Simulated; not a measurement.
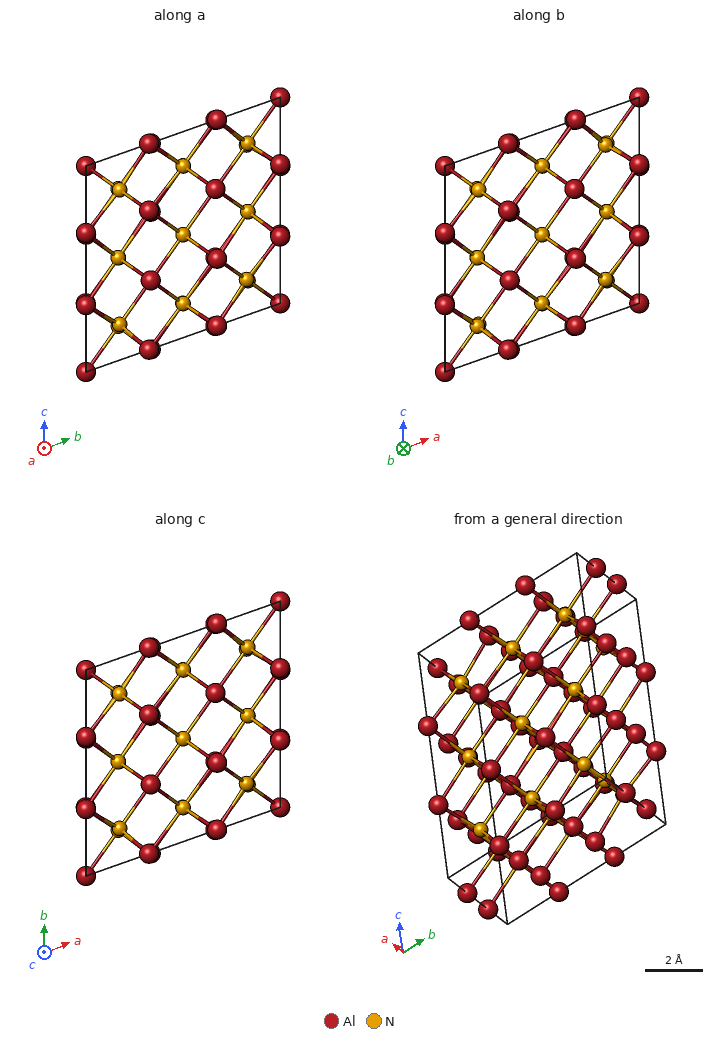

Ball-and-stick model, viewed along the a axis, along the b axis, along the c axis and from a general direction. The parallelepiped is the simulation cell.

Pairs joined by sticks: Al–N up to 2.48 Å (cut-off distances).

The composition is Al26N27.

### What are the neighbours of Al?

Each Al has six N in an octahedral arrangement at about 1.9 to 2.0 Å.

### Does the bonding give isolated units, chains, sheets or a framework?

The bonds build a three-dimensional framework.

The model was built from an entry, possibly a prediction, of the Crystallography Open Database, repeated into a supercell with a point defect put in. The atoms were relaxed in a fixed cell with the program, DFT, PBE, plane-wave PAW, scalar-relativistic.

At this level of theory the cell isn't at rest (compressed, at 23 GPa), so its distances can differ from those at equilibrium, the more so the softer the solid.

The run behind this (53 atoms in its input) needed 2.9 min on one thread of Intel Xeon Platinum 8488C (Sapphire Rapids), with a peak memory of 1.4 GiB. The host was shared, and the program was a development build.
